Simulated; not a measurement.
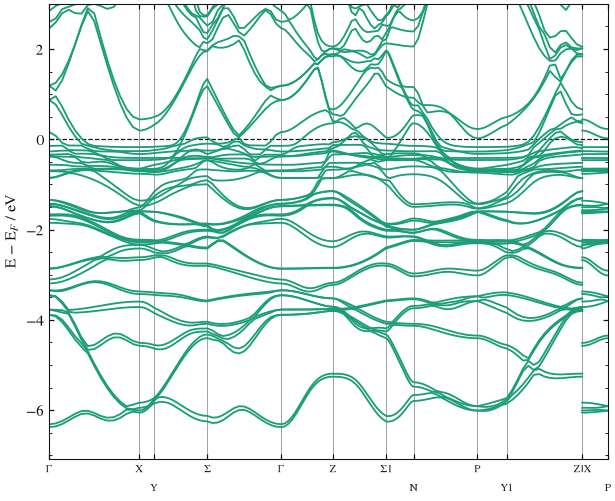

Band structure. Energies are counted from the Fermi level.

Q: Which of these calculations gave it?
A. P, space group Cmce (No. 64), 4 atoms in the primitive cell (a = 5.71 Å, b = 5.71 Å, c = 4.54 Å, α = 90.00°, β = 90.00°, γ = 146.44°); r2SCAN
B. EuNi₂As₂, space group I4/mmm, 5 atoms in the primitive cell (a = 4.087 Å, c = 10.127 Å (tetragonal axes)); PBEsol+SOC
C. bcc Ta, space group Im-3m (No. 229), 1 atom in the primitive cell (cubic a = 3.303 Å); PBEsol+SOC

A: B. A metal: bands cross the Fermi level along this path. A body-centred tetragonal lattice: the path Γ–X–Y–Σ–Γ–Z–Σ1–N–P–Y1–Z|X–P runs through the special points of its Brillouin zone.

Computed with an electronic-structure code: PBEsol, built-in PAW, non-collinear spin, ferromagnetic start, spin-orbit coupling, 7×7×7 k mesh, 420 eV cutoff, Fermi-Dirac smearing of 0.05 eV.

Without U or exact exchange the open f shell lies at the Fermi level, which spoils levels, moments and volumes. The magnetic state is the one that this start led to; another may lie lower. The run is magnetic, so time reversal doesn't pair the spinor levels. The PAW data sets were made with another functional. The k mesh is thin for a metal, so its Fermi level is uncertain. The cell is at −4 GPa in this functional. The cell is a database's computed one. Bands are joined in order of energy, so crossings between the computed points show as kinks or gaps. In reduced coordinates of the cell that was run, X is (0, 0, 0.5), Y is (−0.081, 0.081, 0.5), Σ is (−0.291, 0.291, 0.291), Z is (0.5, 0.5, −0.5), Σ1 is (0.291, 0.709, −0.291), N is (0, 0.5, 0), P is (0.25, 0.25, 0.25) and Y1 is (0.5, 0.5, −0.081).

Wall times: r2SCAN band structure (4 atoms), 14 s; PBEsol band structure with spin-orbit coupling (2 runs), 5.5 s to 6.7 min each. They ran on 2 threads of various AMD EPYC and Arm Neoverse processors. Launch command: `dft run input.yaml --threads 2 --pin off --max-ram 5632MiB --backend cpu --events-out ev --progress --plain --runs-dir out`. The times give a sense of scale, and aren't a controlled comparison. The hosts were shared, and the program was a development build.
